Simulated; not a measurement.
Geometry relaxation of Si₃₂F (part 4 of 4)

Continued. System: Si₃₂F (defect cell, 33 atoms in the cell). Method: DFT PBE, scalar-relativistic, plane waves, PAW, spin-polarised; cutoff 420 eV, 3×3×1 k-mesh, Gaussian smearing of 0.05 eV, collinear spins. The structure derives from an entry of the Crystallography Open Database.

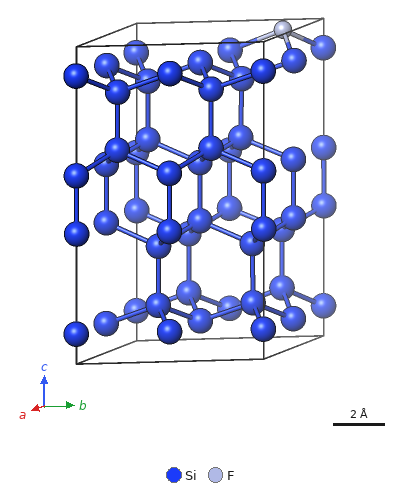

The geometry at step 8 of the log (ball-and-stick view of the cell of the calculation, seen slightly off an axis).

### Trajectory as extended XYZ, continued
```
33
Lattice="7.5896 0.0000 0.0000 -3.7948 6.5728 0.0000 0.0000 0.0000 12.7099" Properties=species:S:1:pos:R:3:forces:R:3 step=4 energy=-21151.37315
Si   -0.0585    0.0158    5.2230   -0.0047   0.0063  -0.0041
Si   -1.9264    3.2451    5.2001    0.0001  -0.0082   0.0145
Si    3.7763   -0.0016    5.1896   -0.0019   0.0011   0.0075
Si    1.8981    3.2829    5.1638   -0.0106   0.0090  -0.0006
Si    0.1130    0.0192   11.5497    0.0497   0.0085   0.0090
Si   -1.8276    3.3022   11.5278    0.1212   0.0627   0.0279
Si    3.9256    0.0285   11.4508    0.1082   0.0841   0.0983
Si    1.9280    3.3213   11.5101    0.0126  -0.0109  -0.0119
Si    0.0221    0.0100    1.2044   -0.0161   0.0050  -0.0092
Si   -1.9213    3.3119    1.1999    0.0093   0.0242  -0.0187
Si    3.7357    0.0013    1.2381    0.0689   0.0861  -0.1520
Si    1.8694    3.3275    1.1573   -0.0036  -0.0165  -0.0091
Si    0.0072   -0.0003    7.5478    0.0064  -0.0073  -0.0037
Si   -1.8953    3.2524    7.5274    0.0001  -0.0240   0.0010
Si    3.8209   -0.0116    7.5281    0.0145  -0.0015  -0.0058
Si    1.9457    3.2607    7.4921    0.0198   0.0013   0.0045
Si   -0.0093    2.1952    4.3635    0.0019  -0.0113   0.0055
Si   -1.9649    5.4590    4.5186   -0.0019   0.0046   0.0036
Si    3.7676    2.1781    4.3351    0.0122  -0.0208  -0.0042
Si    1.8711    5.4717    4.3514   -0.0023   0.0040  -0.0066
Si    2.0115    1.1321   10.7045   -0.0351  -0.0200  -0.0301
Si    0.0722    4.3924   10.5763   -0.0186   0.0744   0.1317
Si    5.8231    1.1316   10.7181    0.0213  -0.0009  -0.0529
Si    3.8533    4.3928   10.7283    0.0086   0.0313   0.0042
Si   -0.0212    2.2100    1.9910    0.0103  -0.0094   0.0188
Si   -1.9565    5.4793    2.2102    0.1151  -0.0227  -0.0808
Si    3.7665    2.2166    1.9673    0.0100  -0.0015   0.0379
Si    1.8756    5.5265    1.9719    0.0207  -0.0198   0.0337
Si    1.9189    1.0833    8.3395    0.0015   0.0259   0.0067
Si    0.0347    4.3340    8.2454    0.0025   0.0351   0.0104
Si    5.7152    1.0775    8.3698   -0.0194   0.0127   0.0249
Si    3.8167    4.3784    8.3549   -0.0060  -0.0155  -0.0001
F    -1.0140    5.5213   -0.0302   -0.4959  -0.2855  -0.0522
33
Lattice="7.5896 0.0000 0.0000 -3.7948 6.5728 0.0000 0.0000 0.0000 12.7099" Properties=species:S:1:pos:R:3:forces:R:3 step=5 energy=-21151.47159
Si   -0.0581    0.0139    5.2221    0.0173   0.0157  -0.0078
Si   -1.9255    3.2422    5.2041    0.0346  -0.0123   0.0156
Si    3.7772   -0.0040    5.1895    0.0265  -0.0008   0.0345
Si    1.9025    3.2833    5.1648   -0.0005   0.0096  -0.0092
Si    0.1298    0.0236   11.5517    0.0060   0.0136  -0.0099
Si   -1.8111    3.3075   11.5343    0.1242   0.0850  -0.0012
Si    3.9424    0.0462   11.4626    0.0321  -0.0331   0.2706
Si    1.9381    3.3229   11.5093    0.0440  -0.0137  -0.0198
Si    0.0281    0.0034    1.2060   -0.0228   0.0023  -0.0032
Si   -1.9153    3.3006    1.2004    0.0346   0.0098  -0.0021
Si    3.7371   -0.0090    1.2066   -0.0105  -0.0265  -0.3726
Si    1.8712    3.3201    1.1555    0.0439  -0.0380  -0.0051
Si    0.0074    0.0011    7.5473   -0.0064  -0.0195   0.0028
Si   -1.8893    3.2514    7.5328   -0.0198  -0.0124   0.0022
Si    3.8242   -0.0082    7.5298   -0.0090  -0.0032  -0.0193
Si    1.9481    3.2669    7.4937   -0.0011   0.0077   0.0260
Si   -0.0052    2.1948    4.3658   -0.0237  -0.0153   0.0152
Si   -1.9640    5.4555    4.5172    0.0091   0.0158  -0.0140
Si    3.7698    2.1746    4.3299   -0.0011  -0.0265   0.0055
Si    1.8716    5.4696    4.3454   -0.0305   0.0099  -0.0134
Si    2.0238    1.1365   10.6975   -0.0524  -0.0086  -0.0052
Si    0.0850    4.4108   10.6007   -0.0570   0.0517   0.1568
Si    5.8398    1.1382   10.7195    0.0054  -0.0240  -0.0326
Si    3.8661    4.3963   10.7329    0.0191   0.0245   0.0132
Si   -0.0173    2.2017    1.9954   -0.0023  -0.0071   0.0232
Si   -1.9430    5.4694    2.2069    0.0896  -0.0361  -0.1843
Si    3.7705    2.2009    1.9617   -0.0162   0.0154   0.0927
Si    1.8750    5.5218    1.9642    0.0554  -0.0227   0.0990
Si    1.9191    1.0887    8.3372    0.0362   0.0220  -0.0163
Si    0.0384    4.3415    8.2606    0.0155   0.0418   0.0322
Si    5.7177    1.0786    8.3786   -0.0089   0.0204  -0.0178
Si    3.8213    4.3801    8.3595    0.0099  -0.0229  -0.0034
F    -1.2020    5.5243   -0.0579   -0.3393  -0.0230  -0.0523
33
Lattice="7.5896 0.0000 0.0000 -3.7948 6.5728 0.0000 0.0000 0.0000 12.7099" Properties=species:S:1:pos:R:3:forces:R:3 step=6 energy=-21151.58424
Si   -0.0438    0.0078    5.2166    0.0218   0.0066   0.0384
Si   -1.9150    3.2455    5.2047    0.0145   0.0034   0.0579
Si    3.7849   -0.0066    5.1911    0.0121  -0.0044   0.0800
Si    1.9088    3.2819    5.1700    0.0145   0.0182   0.0200
Si    0.1199    0.0266   11.5522   -0.0120   0.0105   0.0163
Si   -1.8051    3.3102   11.5410    0.1055   0.0973   0.0369
Si    3.9365    0.0511   11.4775   -0.0429  -0.1117   0.3616
Si    1.9465    3.3192   11.5145    0.0287  -0.0250   0.0125
Si    0.0256    0.0021    1.2070    0.0045   0.0002  -0.0183
Si   -1.8998    3.2900    1.2026    0.0028   0.0354   0.0137
Si    3.7477   -0.0169    1.1751    0.0527   0.0921  -0.2337
Si    1.8889    3.3113    1.1624    0.0623  -0.0225  -0.0199
Si    0.0129    0.0008    7.5444   -0.0074  -0.0175  -0.0290
Si   -1.8816    3.2567    7.5355   -0.0232  -0.0141  -0.0400
Si    3.8282   -0.0054    7.5308   -0.0077   0.0016  -0.0498
Si    1.9476    3.2747    7.5012   -0.0038   0.0025  -0.0261
Si    0.0026    2.1911    4.3712   -0.0193  -0.0110   0.0028
Si   -1.9483    5.4543    4.4938    0.0349   0.0117  -0.0245
Si    3.7796    2.1722    4.3361    0.0073  -0.0057  -0.0200
Si    1.8785    5.4678    4.3481   -0.0119   0.0035  -0.0367
Si    2.0149    1.1351   10.6946   -0.0505   0.0129  -0.0302
Si    0.0884    4.4175   10.6317   -0.0505   0.0158   0.0946
Si    5.8301    1.1389   10.7185    0.0093  -0.0221  -0.0989
Si    3.8695    4.3985   10.7357    0.0354   0.0257  -0.0149
Si   -0.0035    2.1962    2.0046   -0.0098  -0.0159   0.0140
Si   -1.9288    5.4631    2.1773    0.1185  -0.0369  -0.3025
Si    3.7877    2.1851    1.9693    0.0037  -0.0780   0.0896
Si    1.8810    5.5155    1.9720    0.0114  -0.0195   0.1235
Si    1.9230    1.0949    8.3351    0.0325   0.0278   0.0262
Si    0.0411    4.3515    8.2824    0.0173   0.0343   0.0908
Si    5.7227    1.0825    8.3767    0.0056   0.0413   0.0256
Si    3.8255    4.3809    8.3626    0.0166  -0.0146   0.0277
F    -1.3930    5.5514   -0.1106   -0.3733  -0.0419  -0.1883
33
Lattice="7.5896 0.0000 0.0000 -3.7948 6.5728 0.0000 0.0000 0.0000 12.7099" Properties=species:S:1:pos:R:3:forces:R:3 step=7 energy=-21151.66864
Si   -0.0370    0.0057    5.2147   -0.0068  -0.0010   0.0032
Si   -1.9112    3.2470    5.2076    0.0109  -0.0164   0.0288
Si    3.7881   -0.0083    5.1929   -0.0104  -0.0247   0.0759
Si    1.9154    3.2833    5.1729   -0.0194   0.0043  -0.0103
Si    0.1293    0.0310   11.5516    0.0211  -0.0129   0.0315
Si   -1.7946    3.3129   11.5475    0.0821   0.1940   0.0362
Si    3.9482    0.0625   11.4891   -0.1917  -0.1882   0.2587
Si    1.9556    3.3189   11.5172    0.0821  -0.0082   0.0004
Si    0.0301   -0.0034    1.2056   -0.0423  -0.0038   0.0344
Si   -1.8931    3.2770    1.2030    0.0025   0.0622   0.0614
Si    3.7555   -0.0224    1.1550    0.0097   0.0487   0.0444
Si    1.8946    3.3050    1.1638    0.0672  -0.0433   0.0077
Si    0.0133    0.0034    7.5434    0.0185  -0.0286  -0.0007
Si   -1.8762    3.2583    7.5395   -0.0137   0.0337  -0.0170
Si    3.8307   -0.0018    7.5343    0.0036   0.0161  -0.0548
Si    1.9488    3.2810    7.5044    0.0220   0.0290   0.0044
Si    0.0085    2.1917    4.3734   -0.0208  -0.0064   0.0256
Si   -1.9419    5.4527    4.4815    0.1122   0.0380   0.0189
Si    3.7840    2.1706    4.3338    0.0465  -0.0201   0.0363
Si    1.8821    5.4666    4.3449   -0.0046   0.0476  -0.0080
Si    2.0242    1.1389   10.6903   -0.1129  -0.0244   0.0324
Si    0.0989    4.4283   10.6586   -0.1247  -0.0217   0.0604
Si    5.8390    1.1430   10.7180    0.0462  -0.0386  -0.0045
Si    3.8790    4.4012   10.7395   -0.0005   0.0182  -0.0298
Si    0.0018    2.1879    2.0081    0.0044  -0.0245   0.0119
Si   -1.9154    5.4534    2.1604    0.1442   0.0064  -0.5214
Si    3.7935    2.1695    1.9686    0.0203  -0.0270   0.0534
Si    1.8825    5.5109    1.9696    0.0760   0.0167   0.1219
Si    1.9233    1.1007    8.3358    0.0525   0.0161  -0.0219
Si    0.0443    4.3590    8.3010   -0.0027   0.0260   0.0815
Si    5.7257    1.0862    8.3842   -0.0483   0.0138  -0.0570
Si    3.8299    4.3841    8.3675   -0.0110  -0.0474   0.0067
F    -1.5837    5.5508   -0.1518   -0.2129  -0.0333  -0.3094
33
Lattice="7.5896 0.0000 0.0000 -3.7948 6.5728 0.0000 0.0000 0.0000 12.7099" Properties=species:S:1:pos:R:3:forces:R:3 step=8 energy=-21151.78394
Si   -0.0111    0.0033    5.2109   -0.0075  -0.0099   0.0112
Si   -1.8959    3.2596    5.2084    0.0089  -0.0166   0.0289
Si    3.8014   -0.0062    5.1966   -0.0309  -0.0328   0.0865
Si    1.9247    3.2871    5.1799   -0.0333  -0.0112   0.0052
Si    0.1211    0.0229   11.5540    0.0554  -0.0259   0.0598
Si   -1.8031    3.3133   11.5508    0.0262   0.1645   0.0266
Si    3.9286    0.0566   11.5098   -0.1731  -0.1193   0.0939
Si    1.9526    3.3112   11.5206    0.1054   0.0176   0.0240
Si    0.0312    0.0011    1.2060   -0.0542  -0.0112   0.0490
Si   -1.8797    3.2715    1.2016   -0.0050   0.0497   0.0647
Si    3.7873   -0.0174    1.1539    0.0210   0.0454   0.2632
Si    1.9092    3.2994    1.1694    0.0461  -0.0552   0.0003
Si    0.0187    0.0027    7.5432    0.0156  -0.0196  -0.0145
Si   -1.8716    3.2646    7.5428   -0.0024   0.0456  -0.0197
Si    3.8317    0.0016    7.5385    0.0241   0.0289  -0.0639
Si    1.9431    3.2864    7.5137    0.0293   0.0405  -0.0233
Si    0.0194    2.1928    4.3791   -0.0178   0.0030   0.0141
Si   -1.9155    5.4578    4.4452    0.1397   0.0543   0.0255
Si    3.7987    2.1755    4.3448    0.0612  -0.0139   0.0427
Si    1.8983    5.4709    4.3543    0.0062   0.0589  -0.0072
Si    2.0086    1.1336   10.6915   -0.1300  -0.0187   0.0488
Si    0.0895    4.4277   10.6883   -0.1151  -0.0849  -0.0271
Si    5.8245    1.1341   10.7232    0.0190  -0.0344   0.0544
Si    3.8685    4.3971   10.7355   -0.0539  -0.0254  -0.0717
Si    0.0129    2.1868    2.0150    0.0235  -0.0109   0.0223
Si   -1.8914    5.4565    2.1099    0.1133   0.0527  -0.5079
Si    3.8097    2.1664    1.9805    0.0216   0.0190   0.0325
Si    1.8994    5.5039    1.9830    0.0893   0.0277   0.0990
Si    1.9249    1.1048    8.3394    0.0572   0.0127  -0.0407
Si    0.0420    4.3690    8.3244    0.0021   0.0106   0.0654
Si    5.7283    1.0901    8.3855   -0.0667  -0.0065  -0.0708
Si    3.8293    4.3830    8.3671   -0.0312  -0.0544   0.0071
F    -1.7622    5.5373   -0.2409   -0.1428  -0.0799  -0.2761
33
Lattice="7.5896 0.0000 0.0000 -3.7948 6.5728 0.0000 0.0000 0.0000 12.7099" Properties=species:S:1:pos:R:3:forces:R:3 step=9 energy=-21151.89346
Si    0.0490    0.0015    5.2081    0.0170  -0.0179  -0.0020
Si   -1.8576    3.2995    5.2089   -0.0102   0.0312  -0.0133
Si    3.8284    0.0024    5.2085   -0.0299  -0.0134  -0.0157
Si    1.9382    3.2946    5.1834   -0.0087  -0.0073   0.0180
Si    0.0552    0.0011   11.5520    0.0241  -0.0128   0.0092
Si   -1.8539    3.2953   11.5482    0.0108   0.0251   0.0067
Si    3.8480    0.0123   11.5471   -0.0262  -0.0154  -0.0272
Si    1.9393    3.2943   11.5332   -0.0115  -0.0089   0.0265
Si    0.0239    0.0139    1.2016   -0.0218   0.0336   0.0306
Si   -1.8565    3.2721    1.1979    0.0109  -0.0195   0.0404
Si    3.8494    0.0165    1.1941    0.0347   0.0100   0.0548
Si    1.9371    3.2937    1.1821    0.0020  -0.0008   0.0091
Si    0.0323    0.0041    7.5428   -0.0154   0.0279  -0.0182
Si   -1.8642    3.2868    7.5419    0.0135  -0.0313  -0.0059
Si    3.8317    0.0053    7.5403    0.0151   0.0110  -0.0008
Si    1.9309    3.2925    7.5152   -0.0154  -0.0169  -0.0424
Si    0.0355    2.1949    4.3869    0.0166  -0.0019  -0.0049
Si   -1.8547    5.4824    4.3628   -0.0100   0.0005   0.0294
Si    3.8390    2.1936    4.3837   -0.0024   0.0135  -0.0016
Si    1.9370    5.4908    4.3837    0.0171  -0.0091   0.0015
Si    1.9451    1.1155   10.7100    0.0070   0.0292  -0.0373
Si    0.0532    4.3858   10.7104    0.0206  -0.0124  -0.0228
Si    5.7492    1.1025   10.7319   -0.0317  -0.0006  -0.0485
Si    3.8249    4.3795   10.7081   -0.0191  -0.0141  -0.0379
Si    0.0361    2.1935    2.0249   -0.0194  -0.0098   0.0027
Si   -1.8552    5.4832    1.9939   -0.0114  -0.0186  -0.0357
Si    3.8405    2.1934    2.0208    0.0047   0.0055   0.0213
Si    1.9351    5.4918    2.0217    0.0020   0.0008   0.0166
Si    1.9339    1.1107    8.3506   -0.0211   0.0190   0.0159
Si    0.0413    4.3823    8.3520    0.0218  -0.0217   0.0079
Si    5.7242    1.0976    8.3728    0.0448   0.0124   0.0522
Si    3.8185    4.3784    8.3500    0.0038   0.0140   0.0249
F    -1.8616    5.4834   -0.3435   -0.0129  -0.0017  -0.0543
33
Lattice="7.5896 0.0000 0.0000 -3.7948 6.5728 0.0000 0.0000 0.0000 12.7099" Properties=species:S:1:pos:R:3:forces:R:3 step=10 energy=-21151.89346
Si    0.0490    0.0015    5.2081    0.0169  -0.0179  -0.0019
Si   -1.8576    3.2995    5.2089   -0.0102   0.0312  -0.0132
Si    3.8284    0.0024    5.2085   -0.0299  -0.0134  -0.0155
Si    1.9382    3.2946    5.1834   -0.0087  -0.0072   0.0181
Si    0.0552    0.0011   11.5520    0.0243  -0.0130   0.0091
Si   -1.8539    3.2953   11.5482    0.0107   0.0254   0.0066
Si    3.8480    0.0123   11.5471   -0.0263  -0.0155  -0.0274
Si    1.9393    3.2943   11.5332   -0.0114  -0.0089   0.0265
Si    0.0239    0.0139    1.2016   -0.0218   0.0334   0.0306
Si   -1.8565    3.2721    1.1979    0.0108  -0.0195   0.0403
Si    3.8494    0.0165    1.1941    0.0348   0.0101   0.0550
Si    1.9371    3.2937    1.1821    0.0021  -0.0008   0.0092
Si    0.0323    0.0041    7.5428   -0.0154   0.0280  -0.0182
Si   -1.8642    3.2868    7.5419    0.0135  -0.0313  -0.0059
Si    3.8317    0.0053    7.5403    0.0150   0.0110  -0.0009
Si    1.9309    3.2925    7.5152   -0.0155  -0.0169  -0.0424
Si    0.0355    2.1949    4.3869    0.0166  -0.0019  -0.0047
Si   -1.8547    5.4824    4.3628   -0.0101   0.0004   0.0294
Si    3.8390    2.1936    4.3837   -0.0024   0.0134  -0.0015
Si    1.9370    5.4908    4.3837    0.0171  -0.0091   0.0016
Si    1.9451    1.1155   10.7100    0.0069   0.0290  -0.0374
Si    0.0532    4.3858   10.7104    0.0204  -0.0123  -0.0229
Si    5.7492    1.1025   10.7319   -0.0316  -0.0005  -0.0486
Si    3.8249    4.3795   10.7081   -0.0188  -0.0139  -0.0378
Si    0.0361    2.1935    2.0249   -0.0194  -0.0098   0.0026
Si   -1.8552    5.4832    1.9939   -0.0116  -0.0187  -0.0358
Si    3.8405    2.1934    2.0208    0.0047   0.0055   0.0213
Si    1.9351    5.4918    2.0217    0.0020   0.0008   0.0165
Si    1.9339    1.1107    8.3506   -0.0212   0.0189   0.0159
Si    0.0413    4.3823    8.3520    0.0217  -0.0217   0.0078
Si    5.7242    1.0976    8.3728    0.0449   0.0125   0.0523
Si    3.8185    4.3784    8.3500    0.0040   0.0141   0.0250
F    -1.8616    5.4834   -0.3435   -0.0122  -0.0013  -0.0535
33
Lattice="7.5896 0.0000 0.0000 -3.7948 6.5728 0.0000 0.0000 0.0000 12.7099" Properties=species:S:1:pos:R:3:forces:R:3 step=11 energy=-21151.89669
Si    0.0502    0.0000    5.2078   -0.0160   0.0118   0.0115
Si   -1.8570    3.3034    5.2090    0.0016  -0.0225   0.0197
Si    3.8262    0.0005    5.2105    0.0195   0.0132   0.0207
Si    1.9368    3.2917    5.1810    0.0047   0.0030  -0.0011
Si    0.0591   -0.0048   11.5517    0.0031  -0.0045   0.0130
Si   -1.8572    3.3005   11.5480   -0.0023   0.0011   0.0089
Si    3.8346    0.0061   11.5458   -0.0051  -0.0083   0.0127
Si    1.9352    3.2923   11.5461    0.0073   0.0031  -0.0083
Si    0.0186    0.0182    1.2021   -0.0028  -0.0107  -0.0018
Si   -1.8595    3.2721    1.1992   -0.0048   0.0011  -0.0064
Si    3.8482    0.0137    1.1977    0.0033   0.0059  -0.0032
Si    1.9363    3.2917    1.1936    0.0018   0.0027  -0.0099
Si    0.0364    0.0103    7.5400    0.0158  -0.0137   0.0028
Si   -1.8545    3.2845    7.5424    0.0015   0.0220  -0.0046
Si    3.8451    0.0112    7.5445   -0.0123  -0.0131  -0.0113
Si    1.9396    3.2924    7.5070    0.0033   0.0057   0.0009
Si    0.0345    2.1933    4.3876   -0.0082   0.0015  -0.0146
Si   -1.8560    5.4834    4.3635    0.0072  -0.0024  -0.0024
Si    3.8407    2.1937    4.3885    0.0031  -0.0069  -0.0177
Si    1.9379    5.4893    4.3885   -0.0081   0.0029  -0.0179
Si    1.9409    1.1239   10.7018   -0.0049   0.0088  -0.0071
Si    0.0565    4.3797   10.7049    0.0070  -0.0028  -0.0099
Si    5.7415    1.0997   10.7413    0.0151   0.0034   0.0019
Si    3.8144    4.3735   10.7003   -0.0124  -0.0038  -0.0074
Si    0.0299    2.1937    2.0272    0.0159   0.0092   0.0151
Si   -1.8614    5.4826    1.9940    0.0028   0.0077  -0.0053
Si    3.8412    2.1909    2.0272   -0.0092  -0.0027   0.0044
Si    1.9344    5.4917    2.0277   -0.0031  -0.0074   0.0054
Si    1.9389    1.1140    8.3469    0.0133   0.0104   0.0040
Si    0.0531    4.3820    8.3483    0.0002   0.0035   0.0056
Si    5.7378    1.1018    8.3876   -0.0245   0.0000  -0.0095
Si    3.8267    4.3827    8.3459   -0.0154  -0.0187  -0.0003
F    -1.8760    5.4857   -0.3816    0.0027   0.0007   0.0121
```

### Results in brief

- outcome: converged
- electrons treated: 135
- free energy: −21151.8967 eV
- Fermi energy: 6.251 eV
- net moment of the cell: 0.00 μB
- integrated absolute moment: 0.00 μB
- final volume: 634.03 Å³
- largest force (length of the vector) at the end: 0.031 eV/Å
- hardware: 4 threads of Arm Neoverse V2, 24 GiB of memory available, shared host
- wall time: 2.8 min (CPU time 11 min)
- peak memory: 1.7 GiB

### Remarks

The program warns: some starting moments were not kept. The k-point mesh is coarse for a cell of this size, so the results may not be converged.
